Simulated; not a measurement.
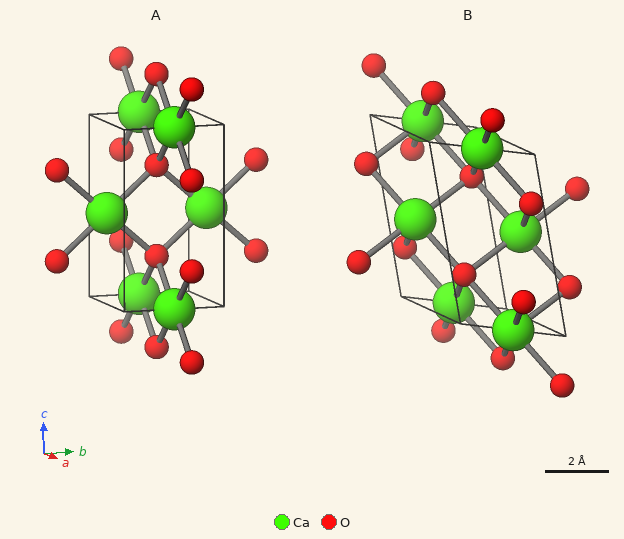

Two geometries of crystalline CaO (a generated structure, set up in C2/c), drawn at one scale. One is the start of a relaxation, the other its converged end. A ball-and-stick model of the cell of the calculation, seen slightly off an axis.

Level of theory: DFT PBE, scalar-relativistic, plane waves, PAW. Settings: plane-wave cutoff 420 eV; k-point mesh 8 × 8 × 6; occupations gaussian; smearing width 0.02 eV; no spin polarisation; cell and atoms relaxed; force threshold 0.01 eV/Å; at most 60 steps.

### Which one is relaxed?

Structure B is the relaxed one. Case: Cu → Ca on all its sites, cell and atoms relaxed. The largest moves relative to the cell, 0.85 Å, are those of O atoms. Ca stays in place. Cell: a = b 3.377 → 3.415 Å (+1.1 %), c 5.896 → 5.916 Å (+0.4 %), α 90.1° → 106.8°, β 90.1° → 106.8°, γ 89.8° → 60.0°. Volume −16.2 %. Near-neighbour distances that change, for instance: Ca–O 4.046 → 2.415 Å, Ca–Ca 4.766 → 3.416 Å, Ca–Ca 3.791 → 3.416 Å, Ca–O 2.241 → 2.415 Å. New near contacts form: Ca–O (4.05 → 2.42 Å). Among the angles between lasting bonds that change: Ca–O–Ca 115.9° → 180.0°, Ca–O–Ca 115.7° → 90.0°, Ca–O–Ca 115.5° → 90.0°. Within 0.06 Å the space group is P4_2/mmc at the start and Fm-3m at the end; at a tighter tolerance it can be lower. After 18 accepted moves (22 points after the start) the energy has fallen by 524 meV per atom. Largest force component: 0.0044 eV/Å at the start, under 0.0001 eV/Å at the end. The pressure goes from 5.84 to 0.02 GPa. The line search rejected the trial step at point 14 of the run, counted from 0. At 3 points the geometry stayed and the basis and grid were re-selected for the new cell (energy shift of 56.7 meV per atom at most each time). The run took 92 s on 2 threads of Arm Neoverse V2, with other jobs on the host, peak memory 0.4 GiB.
